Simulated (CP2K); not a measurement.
# AlP (R3m) in CP2K: a series of runs, part 2 of 2

CP2K 2026.2. The steps go on from the part before.

### Step 4. Band structure, PBE (strain_c = 0.06)

alp_bands.inp reads:

```
&GLOBAL
  PROJECT alp_bands
  RUN_TYPE ENERGY_FORCE
  PRINT_LEVEL LOW
&END GLOBAL
&FORCE_EVAL
  METHOD QS
  STRESS_TENSOR ANALYTICAL
  &DFT
    BASIS_SET_FILE_NAME BASIS_MOLOPT_UZH
    POTENTIAL_FILE_NAME POTENTIAL_UZH
    &MGRID
      CUTOFF 450
      REL_CUTOFF 60
      NGRIDS 5
    &END MGRID
    &QS
      METHOD GPW
      EPS_DEFAULT 1.0E-10
    &END QS
    &KPOINTS
      SCHEME MONKHORST-PACK 8 8 8
      GAMMA_CENTERED T
      SYMMETRY T
      SYMMETRY_BACKEND SPGLIB
    &END KPOINTS
    &SCF
      SCF_GUESS ATOMIC
      EPS_SCF 1.0E-6
      MAX_SCF 100
      ADDED_MOS 10
      CHOLESKY OFF
      EPS_EIGVAL 1.0E-7
      &DIAGONALIZATION ON
        ALGORITHM STANDARD
      &END DIAGONALIZATION
      &MIXING ON
        METHOD BROYDEN_MIXING
        ALPHA 0.4
        BETA 1.5
        NBUFFER 8
      &END MIXING
      &SMEAR ON
        METHOD FERMI_DIRAC
        ELECTRONIC_TEMPERATURE [K] 580.226
      &END SMEAR
    &END SCF
    &XC
      &XC_FUNCTIONAL
        &GGA_X_PBE
        &END GGA_X_PBE
        &GGA_C_PBE
        &END GGA_C_PBE
      &END XC_FUNCTIONAL
    &END XC
    &PRINT
      &KPOINTS ON
      &END KPOINTS
      &MULLIKEN ON
      &END MULLIKEN
      &MO ON
        ENERGIES T
        OCCUPATION_NUMBERS T
        &EACH
          QS_SCF 0
        &END EACH
        ADD_LAST NUMERIC
      &END MO
      &BAND_STRUCTURE
        FILE_NAME bands.bs
        ADDED_MOS 4
        &KPOINT_SET
          UNITS B_VECTOR
          NPOINTS 6
          SPECIAL_POINT GAMMA 0.00000000 0.00000000 0.00000000
          SPECIAL_POINT L 0.00000000 -0.50000000 0.00000000
          SPECIAL_POINT B1 0.48166607 -0.25916696 0.24083304
        &END KPOINT_SET
        &KPOINT_SET
          UNITS B_VECTOR
          NPOINTS 6
          SPECIAL_POINT B 0.25916696 -0.25916696 0.50000000
          SPECIAL_POINT Z 0.00000000 0.00000000 0.50000000
          SPECIAL_POINT GAMMA 0.00000000 0.00000000 0.00000000
          SPECIAL_POINT X 0.37041652 -0.37041652 0.00000000
        &END KPOINT_SET
        &KPOINT_SET
          UNITS B_VECTOR
          NPOINTS 6
          SPECIAL_POINT Q 0.37041652 -0.25916696 0.37041652
          SPECIAL_POINT F 0.50000000 0.00000000 0.50000000
          SPECIAL_POINT P1 0.38875045 0.00000000 0.62958348
          SPECIAL_POINT Z 0.00000000 0.00000000 0.50000000
        &END KPOINT_SET
        &KPOINT_SET
          UNITS B_VECTOR
          NPOINTS 6
          SPECIAL_POINT L 0.00000000 -0.50000000 0.00000000
          SPECIAL_POINT P 0.00000000 -0.38875045 0.37041652
        &END KPOINT_SET
      &END BAND_STRUCTURE
    &END PRINT
  &END DFT
  &SUBSYS
    &CELL
      ABC 3.8544390642 3.8544390643 4.0100988294
      ALPHA_BETA_GAMMA 61.2759570978 61.2759570984 60.0000000005
      PERIODIC XYZ
    &END CELL
    &COORD
      SCALED
      P   0.7500000000 0.7500000000 0.7500000000
      Al  0.0000000000 0.0000000000 0.0000000000
    &END COORD
    &KIND P
      BASIS_SET TZVP-MOLOPT-PBE-GTH-q5
      POTENTIAL GTH-PBE-q5
    &END KIND
    &KIND Al
      BASIS_SET TZVP-MOLOPT-PBE-GTH-q3
      POTENTIAL GTH-PBE-q3
    &END KIND
    &PRINT
      &ATOMIC_COORDINATES ON
      &END ATOMIC_COORDINATES
      &CELL ON
      &END CELL
    &END PRINT
  &END SUBSYS
  &PRINT
    &FORCES ON
    &END FORCES
    &STRESS_TENSOR ON
    &END STRESS_TENSOR
  &END PRINT
&END FORCE_EVAL
```

Started as:

```console
$ OMP_NUM_THREADS=1 cp2k.psmp -i alp_bands.inp -o alp_bands.out
```

It took 29 s on 1 thread of Arm Neoverse V1, shared host; peak memory 0.27 GiB.

The run converged. Its results:

| Item | Value |
| --- | --- |
| Free energy | -236.9050 eV |
| Pressure | -1.7 GPa |
| Largest force | 0.337 eV/Å |
| Band gap on the k mesh | 1.63 eV, indirect (least direct gap 2.55 eV) |
| Band gap along the path | 1.63 eV, indirect (least direct gap 2.55 eV) |
| Mulliken charges | P -0.57; Al +0.57 e |

Forces on the atoms (eV/Å):
```
P    0.000  0.000 -0.337
Al   0.000  0.000  0.337
```

Stress tensor (GPa, compression positive):
```
 1.10  0.00  0.00
 0.00  1.10  0.00
 0.00  0.00 -7.30
```

Levels at the corners of the path, in eV from the valence-band top:
| point | band 1 | band 2 | band 3 | band 4 | band 5 | band 6 | band 7 | band 8 | band 9 |
| --- | --- | --- | --- | --- | --- | --- | --- | --- | --- |
| Γ | -11.30 | -0.23 | 0.00 | 0.00 | 2.55 | 4.23 | 4.72 | 4.72 | 10.37 |
| L | -9.68 | -5.39 | -0.88 | -0.86 | 2.42 | 4.70 | 5.26 | 9.17 | 12.46 |
| B1 | -9.10 | -4.87 | -3.07 | -2.70 | 4.31 | 5.52 | 6.45 | 7.13 | 10.88 |
| B | -9.10 | -4.87 | -3.07 | -2.70 | 4.31 | 5.52 | 6.45 | 7.13 | 10.88 |
| Z | -9.98 | -5.39 | -0.59 | -0.59 | 3.06 | 5.26 | 5.26 | 9.18 | 12.91 |
| Γ | -11.30 | -0.23 | 0.00 | 0.00 | 2.55 | 4.23 | 4.72 | 4.72 | 10.37 |
| X | -9.14 | -4.94 | -3.31 | -1.82 | 2.38 | 5.69 | 8.12 | 8.73 | 9.37 |
| Q | -9.14 | -4.94 | -3.31 | -1.82 | 2.38 | 5.69 | 8.12 | 8.73 | 9.37 |
| F | -9.15 | -5.22 | -2.23 | -1.90 | 1.63 | 2.63 | 10.46 | 10.51 | 12.77 |
| P1 | -9.21 | -4.98 | -3.28 | -1.60 | 2.66 | 4.72 | 8.58 | 8.67 | 10.01 |
| Z | -9.98 | -5.39 | -0.59 | -0.59 | 3.06 | 5.26 | 5.26 | 9.18 | 12.91 |
| L | -9.68 | -5.39 | -0.88 | -0.86 | 2.42 | 4.70 | 5.26 | 9.17 | 12.46 |
| P | -9.21 | -4.98 | -3.28 | -1.60 | 2.66 | 4.72 | 8.58 | 8.67 | 10.01 |

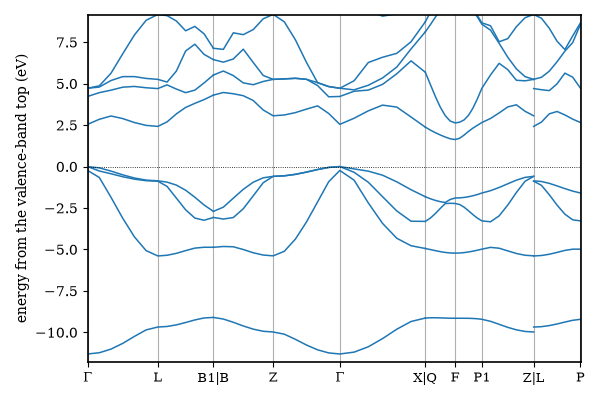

Bands along the path.

Caveat: Mulliken charges move with the basis; the basis of atomic orbitals isn't converged, which shifts pressures, moduli and gaps.

### Step 5. Overview

```tsv
cell	gap on the mesh (eV)	pressure (GPa)	largest force (eV/Å)
strain_c = -0.04	1.43	7.1	0.56
strain_c = 0.04	1.64	-0.4	0.28
strain_c = 0.06	1.63	-1.7	0.34
```

Alike in all rows: task band structure; level PBE; potentials or basis POTENTIAL_UZH P GTH-PBE-q5, Al GTH-PBE-q3; TZVP-MOLOPT-PBE-GTH basis; no spin polarisation; k mesh 8 × 8 × 8; smearing fermi-dirac 0.05 eV.

Caveats: the basis of atomic orbitals isn't converged, which shifts pressures, moduli and gaps.

Absolute energies hang on the potentials; compare differences alone.
